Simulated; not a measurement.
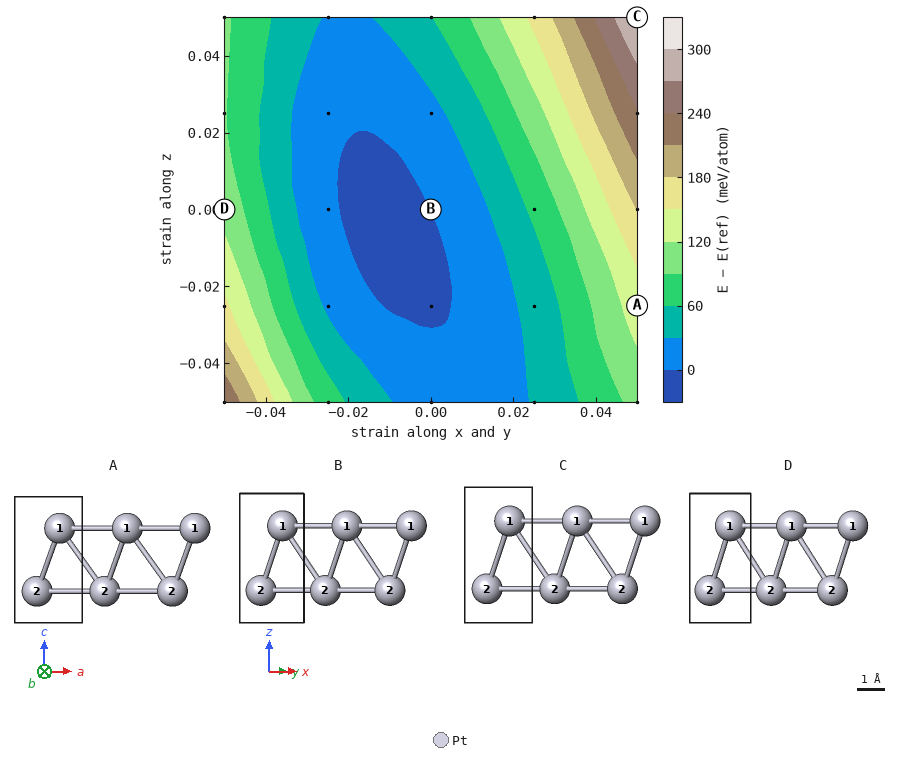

A crystal of Pt (P6_3/mmc): the cell is strained equally along x and y and separately along z, with the atoms kept at their fractional coordinates. x, y and z are the Cartesian axes of the input. The map is interpolated between the computed points (dots). The lettered frames are marked on it. Style: ball-and-stick. Shown: the cell of the calculation, repeated 3 × 2 × 1 with one cell outlined, along the b axis.

All numbers below come from DFT r2SCAN, scalar-relativistic, plane waves, PAW. Set-up: plane-wave cutoff 500 eV; k-point mesh 18 × 18 × 10; occupations gaussian; smearing width 0.15 eV; no spin polarisation. Energies (free energies at the smearing named) are counted from the cell as listed in its source, which wasn't relaxed.

> What does the map show?

In pairs of (strain along x and y; strain along z): the lowest computed point lies at (0.000, −0.025) (−3 meV/atom), the highest at (0.050, 0.050) (303 meV/atom). The valley is tilted: raising the in-plane strain is made harder by raising the strain along z. Over the ranges scanned the energy rises more along the first axis, the in-plane strain. The pressure runs from −28.4 GPa at (0.050, 0.050) to 48.0 GPa at (−0.050, −0.050). The frames lie at A (0.050, −0.025): 134 meV/atom, B (0.000, 0.000): 0 meV/atom, C (0.050, 0.050): 303 meV/atom, D (−0.050, 0.000): 110 meV/atom.

Timing: 24 of the runs behind this (r2SCAN single point; inputs of 2 atoms) took 24 to 43 s of wall time each (median 32 s), on one thread of Intel Xeon at 2.5 GHz (Skylake/Cascade Lake). Launch command: `dft run input.yaml --threads 1 --pin off --max-ram 2560MiB --backend cpu --events-out ev --progress --plain --runs-dir out`. The hosts were shared, and the program was a development build.
